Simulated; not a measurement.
Consider In2Ga2As3 (slab).

```
CELL_PARAMETERS angstrom
5.99974 0.00000 0.00000
0.00000 5.95254 0.00000
0.00000 0.00000 23.92881
ATOMIC_POSITIONS crystal
In 0.50000 0.50000 0.31343
Ga 0.00000 0.00000 0.31343
As 0.23073 0.25000 0.37562
As 0.76927 0.75000 0.37562
In 0.50000 0.00000 0.43781
Ga 0.00000 0.50000 0.43781
As 0.23073 0.75000 0.50000
As 0.76927 0.25000 0.50000
In 0.50000 0.50000 0.56219
Ga 0.00000 0.00000 0.56219
As 0.23073 0.25000 0.62438
As 0.76927 0.75000 0.62438
In 0.50000 0.00000 0.68657
Ga 0.00000 0.50000 0.68657
```

Not relaxed (largest force component 0.7 eV/Å).

These are results of an electronic-structure code, DFT PBE, scalar-relativistic, plane waves, PAW, not measurements.

Predict the valence pseudo-density and electron localisation function between the atoms.

Answer. Ga–As (2.52 Å): the density is about 0.43 e/Å³ at the midpoint; the ELF peaks at about 0.75 between the atoms.
In–As (2.65 Å): the density is about 0.39 e/Å³ at the midpoint; the ELF is about 0.55 at the midpoint.

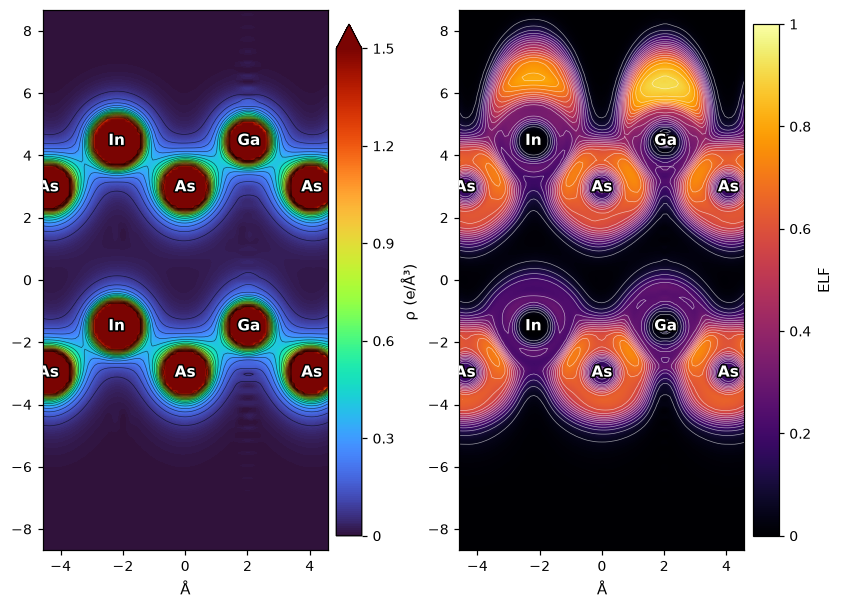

Computed valence pseudo-density and electron localisation function on the (110) plane of the calculation cell, a cut from vacuum to vacuum, in this order. 

In a PAW calculation such maps are meaningful between the atoms, not at the nuclei.

Cost: the PBE single point behind this (14 atoms in its input) took 4.4 min of wall time on one thread of Intel Xeon Platinum 8259CL (Skylake/Cascade Lake), with a peak memory of 1.9 GiB. Launch command: `dft run input.yaml --threads 1 --pin off --max-ram 2560MiB --backend cpu --events-out ev --progress --plain --runs-dir out`. The host was shared, and the program was a development build.
